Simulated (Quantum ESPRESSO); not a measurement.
**Electronic-structure run, with input and output: Mo2N**

System: Mo2N (R-3m, 3 atoms in the cell).
Method: Kohn-Sham DFT of a periodic cell, LDA, GBRV 1.5 LDA, no spin polarisation (Quantum ESPRESSO 7.5).

The structure derives from a Materials Project entry.

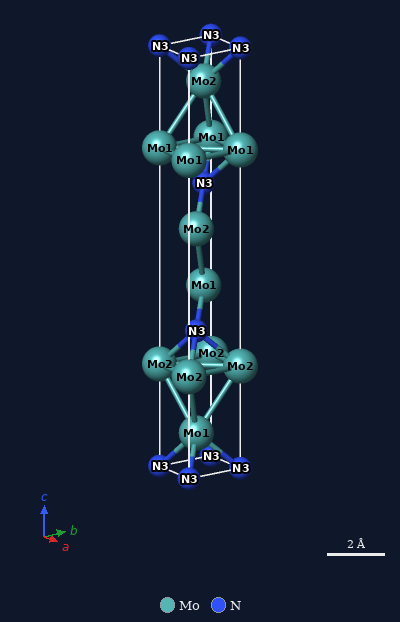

*The structure (ball-and-stick view of the cell 3 times as large as that of the calculation, set on its symmetry axes, seen slightly off an axis; atoms are numbered from 1 in the order of the input). An atom can appear more than once, as a periodic image.*

Near neighbours in the periodic cell (some may lie outside the picture): Mo has 9 Mo at 2.83 to 2.88 Å and 3 N at 2.15 Å; N has 6 Mo at 2.15 Å.

Key numbers:

```json
{"quantity": "outcome", "value": "converged"}
{"quantity": "space group (tolerance 0.01 Å)", "value": "R-3m (166)"}
{"quantity": "electrons treated", "value": "33"}
{"quantity": "free energy", "value": "−4071.3528 eV"}
{"quantity": "Fermi energy", "value": "20.693 eV"}
{"quantity": "gap on the k-point mesh", "value": "none (metallic)"}
{"quantity": "pressure", "value": "−12.87 GPa"}
{"quantity": "largest force (length of the vector)", "value": "0.368 eV/Å"}
{"quantity": "hardware", "value": "2 threads of Arm Neoverse V2, 24 GiB of memory available, shared host"}
{"quantity": "wall time", "value": "1.8 min (CPU time 3.5 min)"}
{"quantity": "peak memory", "value": "0.3 GiB"}
```

Notes:

Notes on the run: negative rho. The cell holds an odd number of electrons but the run has no spin polarisation. The cell is under a tension of 12.9 GPa at this level, so it is not at its volume of zero pressure.

Input:
```
&CONTROL
  calculation = 'scf'
  prefix = 'pwscf'
  outdir = './tmp'
  pseudo_dir = './pseudo'
  tprnfor = .true.
  tstress = .true.
  disk_io = 'low'
/
&SYSTEM
  ibrav = 0
  celldm(1) = 8
  nat = 3
  ntyp = 2
  ecutwfc = 45
  ecutrho = 360
  nbnd = 24
  occupations = 'smearing'
  smearing = 'fd'
  degauss = 0.00367493
/
&ELECTRONS
  conv_thr = 6d-10
  electron_maxstep = 120
  mixing_beta = 0.5
/
ATOMIC_SPECIES
Mo    95.9500 mo_lda_v1.uspp.F.UPF
N     14.0070 n_lda_v1.2.uspp.F.UPF
CELL_PARAMETERS alat
  0.3403352301258   0.1964926367201   1.1815739534031
 -0.3403352301258   0.1964926367201   1.1815739534031
  0.0000000000000  -0.3929852734638   1.1815739534031
ATOMIC_POSITIONS crystal
Mo     0.7571085200    0.7571085200    0.7571085200
Mo     0.2428914800    0.2428914800    0.2428914800
N      0.0000000000    0.0000000000    0.0000000000
K_POINTS automatic
11 11 11 0 0 0
```

File bands.in:
```
&CONTROL
  calculation = 'bands'
  prefix = 'pwscf'
  outdir = './tmp'
  pseudo_dir = './pseudo'
  disk_io = 'low'
  verbosity = 'high'
/
&SYSTEM
  ibrav = 0
  celldm(1) = 8
  nat = 3
  ntyp = 2
  ecutwfc = 45
  ecutrho = 360
  nbnd = 24
  occupations = 'smearing'
  smearing = 'fd'
  degauss = 0.00367493
/
&ELECTRONS
  conv_thr = 1d-08
  electron_maxstep = 120
  mixing_beta = 0.5
  diago_full_acc = .true.
  startingwfc = 'random'
/
ATOMIC_SPECIES
Mo    95.9500 mo_lda_v1.uspp.F.UPF
N     14.0070 n_lda_v1.2.uspp.F.UPF
CELL_PARAMETERS alat
  0.3403352301258   0.1964926367201   1.1815739534031
 -0.3403352301258   0.1964926367201   1.1815739534031
  0.0000000000000  -0.3929852734638   1.1815739534031
ATOMIC_POSITIONS crystal
Mo     0.7571085200    0.7571085200    0.7571085200
Mo     0.2428914800    0.2428914800    0.2428914800
N      0.0000000000    0.0000000000    0.0000000000
K_POINTS crystal
60
 0.0000000000  0.0000000000  0.0000000000 1
 0.0625000000  0.0000000000  0.0000000000 1
 0.1250000000  0.0000000000  0.0000000000 1
 0.1875000000  0.0000000000  0.0000000000 1
 0.2500000000  0.0000000000  0.0000000000 1
 0.3125000000  0.0000000000  0.0000000000 1
 0.3750000000  0.0000000000  0.0000000000 1
 0.4375000000  0.0000000000  0.0000000000 1
 0.5000000000  0.0000000000  0.0000000000 1
 0.5000000000  0.0370206419 -0.0370206419 1
 0.5000000000  0.0740412838 -0.0740412838 1
 0.5000000000  0.1110619256 -0.1110619256 1
 0.5000000000  0.1480825675 -0.1480825675 1
 0.5000000000  0.1851032094 -0.1851032094 1
 0.8148967906  0.5000000000  0.1851032094 1
 0.7834071115  0.5000000000  0.2165928885 1
 0.7519174325  0.5000000000  0.2480825675 1
 0.7204277534  0.5000000000  0.2795722466 1
 0.6889380744  0.5000000000  0.3110619256 1
 0.6574483953  0.5000000000  0.3425516047 1
 0.6259587162  0.5000000000  0.3740412838 1
 0.5944690372  0.5000000000  0.4055309628 1
 0.5629793581  0.5000000000  0.4370206419 1
 0.5314896791  0.5000000000  0.4685103209 1
 0.5000000000  0.5000000000  0.5000000000 1
 0.3750000000  0.3750000000  0.3750000000 1
 0.2500000000  0.2500000000  0.2500000000 1
 0.1250000000  0.1250000000  0.1250000000 1
 0.0000000000  0.0000000000  0.0000000000 1
 0.0311410550  0.0000000000 -0.0311410550 1
 0.0622821099  0.0000000000 -0.0622821099 1
 0.0934231649  0.0000000000 -0.0934231649 1
 0.1245642199  0.0000000000 -0.1245642199 1
 0.1557052749  0.0000000000 -0.1557052749 1
 0.1868463298  0.0000000000 -0.1868463298 1
 0.2179873848  0.0000000000 -0.2179873848 1
 0.2491284398  0.0000000000 -0.2491284398 1
 0.2802694948  0.0000000000 -0.2802694948 1
 0.3114105497  0.0000000000 -0.3114105497 1
 0.3425516047  0.0000000000 -0.3425516047 1
 0.6574483953  0.3425516047  0.0000000000 1
 0.6180862965  0.3819137035  0.0000000000 1
 0.5787241977  0.4212758023  0.0000000000 1
 0.5393620988  0.4606379012  0.0000000000 1
 0.5000000000  0.5000000000  0.0000000000 1
 0.6574483953  0.6574483953  0.1851032094 1
 0.6417035558  0.6417035558  0.2165928885 1
 0.6259587162  0.6259587162  0.2480825675 1
 0.6102138767  0.6102138767  0.2795722466 1
 0.5944690372  0.5944690372  0.3110619256 1
 0.5787241977  0.5787241977  0.3425516047 1
 0.5629793581  0.5629793581  0.3740412838 1
 0.5472345186  0.5472345186  0.4055309628 1
 0.5314896791  0.5314896791  0.4370206419 1
 0.5157448395  0.5157448395  0.4685103209 1
 0.5000000000  0.5000000000  0.5000000000 1
 0.5000000000  0.0000000000  0.0000000000 1
 0.6049655969  0.1141838682  0.1141838682 1
 0.7099311937  0.2283677365  0.2283677365 1
 0.8148967906  0.3425516047  0.3425516047 1
```

Command:
```bash
OMP_NUM_THREADS=1 mpirun -n 2 pw.x -nk 2 -in pw.in > pw.out
OMP_NUM_THREADS=1 mpirun -n 2 pw.x -nk 2 -in bands.in > bands.out
```

Log:
```
This program is part of the open-source Quantum ESPRESSO suite
     for quantum simulation of materials; please cite
         "P. Giannozzi et al., J. Phys.:Condens. Matter 21 395502 (2009);
         "P. Giannozzi et al., J. Phys.:Condens. Matter 29 465901 (2017);
         "P. Giannozzi et al., J. Chem. Phys. 152 154105 (2020);
          URL
     in publications or presentations arising from this work. More details at

     Message from routine setup:
     using ibrav=0 with symmetry is DISCOURAGED, use correct ibrav instead

     K-points division:     npool     =       2
     Subspace diagonalization in iterative solution of the eigenvalue problem:
     a serial algorithm will be used

     G-vector sticks info
     --------------------
     sticks:   dense  smooth     PW     G-vecs:    dense   smooth      PW
     Sum        1497     747    255                28029     9905    2021

     Using Slab Decomposition

     bravais-lattice index     =            0
     lattice parameter (alat)  =       8.0000  a.u.
     unit-cell volume          =     242.7366 (a.u.)^3
     number of atoms/cell      =            3
     number of atomic types    =            2
     number of electrons       =        33.00
     number of Kohn-Sham states=           24
     kinetic-energy cutoff     =      45.0000  Ry
     charge density cutoff     =     360.0000  Ry
     scf convergence threshold =      6.0E-10
     mixing beta               =       0.5000
     number of iterations used =            8  plain     mixing
     Exchange-correlation= SLA  PZ   NOGX NOGC
                           (   1   1   0   0   0   0   0)

     celldm(1)=   8.000000  celldm(2)=   0.000000  celldm(3)=   0.000000
     celldm(4)=   0.000000  celldm(5)=   0.000000  celldm(6)=   0.000000

     crystal axes: (cart. coord. in units of alat)
               a(1) = (   0.340335   0.196493   1.181574 )
               a(2) = (  -0.340335   0.196493   1.181574 )
               a(3) = (   0.000000  -0.392985   1.181574 )

     reciprocal axes: (cart. coord. in units 2 pi/alat)
               b(1) = (  1.469140  0.848208  0.282110 )
               b(2) = ( -1.469140  0.848208  0.282110 )
               b(3) = (  0.000000 -1.696416  0.282110 )

     PseudoPot. # 1 for Mo read from file:
     mo_lda_v1.uspp.F.UPF
     Pseudo is Ultrasoft + core correction, Zval = 14.0
     Generated by new atomic code, or converted to UPF format
     Using radial grid of  889 points,  6 beta functions with:
                l(1) =   0
                l(2) =   0
                l(3) =   1
                l(4) =   1
                l(5) =   2
                l(6) =   2
     Q(r) pseudized with  6 coefficients,  rinner =    1.000   1.000   1.000
                                                       1.000   1.000

     PseudoPot. # 2 for N  read from file:
     n_lda_v1.2.uspp.F.UPF
     Pseudo is Ultrasoft + core correction, Zval =  5.0
     Generated by new atomic code, or converted to UPF format
     Using radial grid of  729 points,  4 beta functions with:
                l(1) =   0
                l(2) =   0
                l(3) =   1
                l(4) =   1
     Q(r) pseudized with  8 coefficients,  rinner =    0.900   0.900   0.900

     atomic species   valence    mass     pseudopotential
     Mo               14.00    95.95000     Mo( 1.00)
     N                 5.00    14.00700     N ( 1.00)

     12 Sym. Ops., with inversion, found

   Cartesian axes

     site n.     atom                  positions (alat units)
         1        Mo     tau(   1) = (  -0.0000000  -0.0000000   2.6837391  )
         2        Mo     tau(   2) = (  -0.0000000  -0.0000000   0.8609827  )
         3        N      tau(   3) = (   0.0000000   0.0000000   0.0000000  )

     number of k points=   146  Fermi-Dirac smearing, width (Ry)=  0.0037

     Number of k-points >= 100: set verbosity='high' to print them.

     Dense  grid:    28029 G-vectors     FFT dimensions: (  64,  64,  64)

     Smooth grid:     9905 G-vectors     FFT dimensions: (  45,  45,  45)

     Initial potential from superposition of free atoms

     starting charge      32.9983, renormalised to      33.0000
     Starting wfcs are   30 randomized atomic wfcs

     Self-consistent Calculation

     iteration #  1     ecut=    45.00 Ry     beta= 0.50
     Davidson diagonalization with overlap
     ethr =  1.00E-02,  avg # of iterations =  2.1

     negative rho (up, down):  2.878E-05 0.000E+00

     total energy              =    -299.09648816 Ry
     estimated scf accuracy    <       0.36565533 Ry

     iteration #  2     ecut=    45.00 Ry     beta= 0.50
     Davidson diagonalization with overlap
     ethr =  1.11E-03,  avg # of iterations =  2.0

     negative rho (up, down):  5.889E-06 0.000E+00

     total energy              =    -299.14546172 Ry
     estimated scf accuracy    <       0.46970223 Ry

     iteration #  3     ecut=    45.00 Ry     beta= 0.50
     Davidson diagonalization with overlap
     ethr =  1.11E-03,  avg # of iterations =  2.0

     negative rho (up, down):  1.112E-05 0.000E+00

     total energy              =    -299.23556050 Ry
     estimated scf accuracy    <       0.02406312 Ry

     iteration #  4     ecut=    45.00 Ry     beta= 0.50
     Davidson diagonalization with overlap
     ethr =  7.29E-05,  avg # of iterations =  2.2

     negative rho (up, down):  1.585E-05 0.000E+00

     total energy              =    -299.23878762 Ry
     estimated scf accuracy    <       0.00085759 Ry

     iteration #  5     ecut=    45.00 Ry     beta= 0.50
     Davidson diagonalization with overlap
     ethr =  2.60E-06,  avg # of iterations =  3.4

     negative rho (up, down):  1.442E-05 0.000E+00

     total energy              =    -299.23887490 Ry
     estimated scf accuracy    <       0.00013784 Ry

     iteration #  6     ecut=    45.00 Ry     beta= 0.50
     Davidson diagonalization with overlap
     ethr =  4.18E-07,  avg # of iterations =  2.0

     negative rho (up, down):  1.393E-05 0.000E+00

     total energy              =    -299.23890765 Ry
     estimated scf accuracy    <       0.00001678 Ry

     iteration #  7     ecut=    45.00 Ry     beta= 0.50
     Davidson diagonalization with overlap
     ethr =  5.08E-08,  avg # of iterations =  2.0

     negative rho (up, down):  1.370E-05 0.000E+00

     total energy              =    -299.23891107 Ry
     estimated scf accuracy    <       0.00000025 Ry

     iteration #  8     ecut=    45.00 Ry     beta= 0.50
     Davidson diagonalization with overlap
     ethr =  7.72E-10,  avg # of iterations =  2.9

     negative rho (up, down):  1.359E-05 0.000E+00

     total energy              =    -299.23891117 Ry
     estimated scf accuracy    <       0.00000001 Ry

     iteration #  9     ecut=    45.00 Ry     beta= 0.50
     Davidson diagonalization with overlap
     ethr =  3.58E-11,  avg # of iterations =  2.7

     negative rho (up, down):  1.359E-05 0.000E+00

     total energy              =    -299.23891118 Ry
     estimated scf accuracy    <          8.9E-10 Ry

     iteration # 10     ecut=    45.00 Ry     beta= 0.50
     Davidson diagonalization with overlap
     ethr =  2.70E-12,  avg # of iterations =  2.0

     negative rho (up, down):  1.359E-05 0.000E+00

     End of self-consistent calculation

     Number of k-points >= 100: set verbosity='high' to print the bands.

     the Fermi energy is    20.6931 ev

!    total energy              =    -299.23891118 Ry
     estimated scf accuracy    <          3.3E-10 Ry
     smearing contrib. (-TS)   =      -0.00100152 Ry
     internal energy E=F+TS    =    -299.23790965 Ry

     The total energy is F=E-TS. E is the sum of the following terms:
     one-electron contribution =     -31.39889810 Ry
     hartree contribution      =      37.45529235 Ry
     xc contribution           =     -43.82666195 Ry
     ewald contribution        =    -261.46764196 Ry

     convergence has been achieved in  10 iterations

     negative rho (up, down):  1.359E-05 0.000E+00

     Forces acting on atoms (cartesian axes, Ry/au):

     atom    1 type  1   force =     0.00000000    0.00000000   -0.01429742
     atom    2 type  1   force =     0.00000000   -0.00000000    0.01429742
     atom    3 type  2   force =    -0.00000000    0.00000000   -0.00000000

     Total force =     0.020220     Total SCF correction =     0.000139

     Computing stress (Cartesian axis) and pressure

     negative rho (up, down):  1.359E-05 0.000E+00
          total   stress  (Ry/bohr**3)                   (kbar)     P=     -128.65
  -0.00076668   0.00000000   0.00000000         -112.78        0.00        0.00
   0.00000000  -0.00076668  -0.00000000            0.00     -112.78       -0.00
  -0.00000000  -0.00000000  -0.00109030           -0.00       -0.00     -160.39

=------------------------------------------------------------------------------=
   JOB DONE.
=------------------------------------------------------------------------------=
```

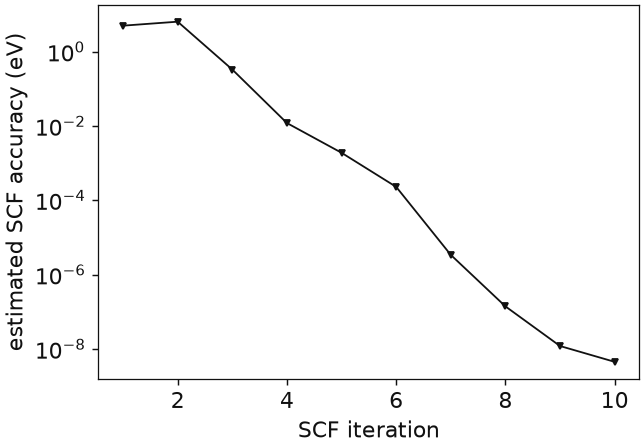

*Convergence of the self-consistent field: estimated SCF accuracy against the iteration.*

The field takes 10 iterations in all.

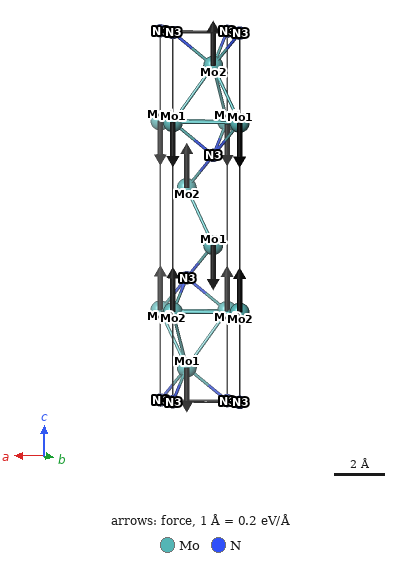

*Forces on the atoms as black arrows (ball-and-stick view of the cell 3 times as large as that of the calculation, set on its symmetry axes, seen at an oblique angle; atoms are numbered from 1 in the order of the input).*

The largest act on Mo1, Mo2 (0.37 eV/Å). The geometry is not a stationary point of this energy.
